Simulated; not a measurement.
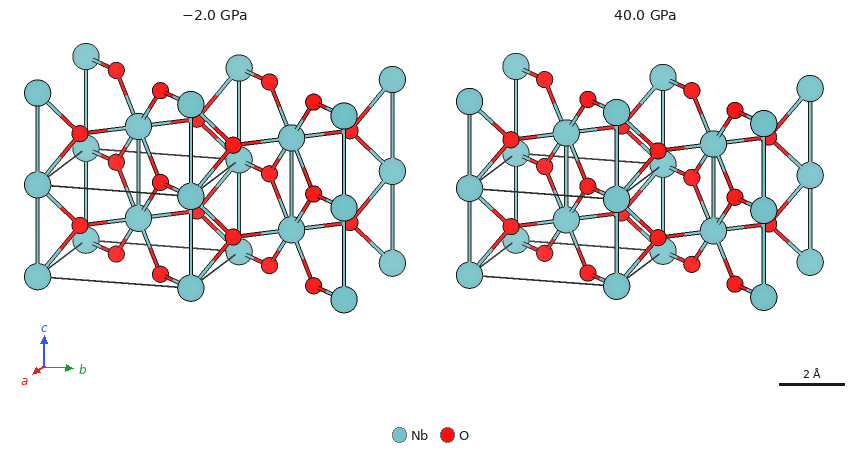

A crystal of NbO2 (set up in P4_2/mnm), relaxed (cell and atoms) at several target pressures. The picture shows the first and the last member. The picture is a ball-and-stick view of the cell of the calculation, repeated 1 × 2 × 2 with one cell outlined, seen slightly off an axis.

Computed with an electronic-structure code: DFT PBE, scalar-relativistic, plane waves, PAW. Set-up: plane-wave cutoff 420 eV; k-point mesh 8 × 8 × 12; occupations gaussian; smearing width 0.1 eV; no spin polarisation; cell and atoms relaxed; force threshold 0.008 eV/Å.

```csv
pressure (GPa),volume (Å³/atom),a (Å),c (Å)
−2.0,12.088,4.976,2.929
0.0,11.983,4.963,2.919
2.0,11.883,4.951,2.909
5.0,?,?,?
10.0,11.524,4.905,2.874
20.0,11.146,4.857,2.835
40.0,10.542,4.778,2.770
```

Estimate the missing row from the others, and compare with the calculation.

Answer. Murnaghan's form V = V₀(1 + B′P/B₀)^(−1/B′), with V₀ = 11.983 Å³ from the row at zero pressure, fits the other rows with B₀ = 236 GPa and B′ = 4.18 (largest miss 0.002 Å³). At 5.0 GPa it gives 11.983 × (1 + 4.18 × 5.0/236)^(−1/4.18) = 11.742 Å³ per atom. The calculation gives 11.743 Å³/atom (a = 4.932 Å, c = 2.896 Å). The estimate is 0.001 Å³/atom too low. From the first member to the last: Nb–Nb 2.929 → 2.770 Å, Nb–O 2.038 → 1.929 Å, Nb–O 2.083 → 2.005 Å.

The whole series:

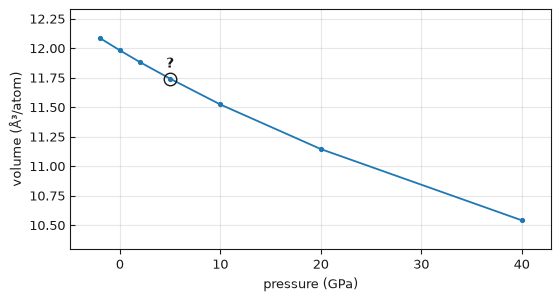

Cost: 7 of the runs behind this (inputs of 6 atoms) needed 44 to 87 s of wall time each (median 56 s), on one thread of Intel Xeon Platinum 8259CL (Skylake/Cascade Lake). Among them: PBE cell relaxation, 87 s. Launch command: `dft run input.yaml --threads 1 --pin off --max-ram 2560MiB --backend cpu --events-out ev --progress --plain --runs-dir out`. The hosts were shared, and the program was a development build.
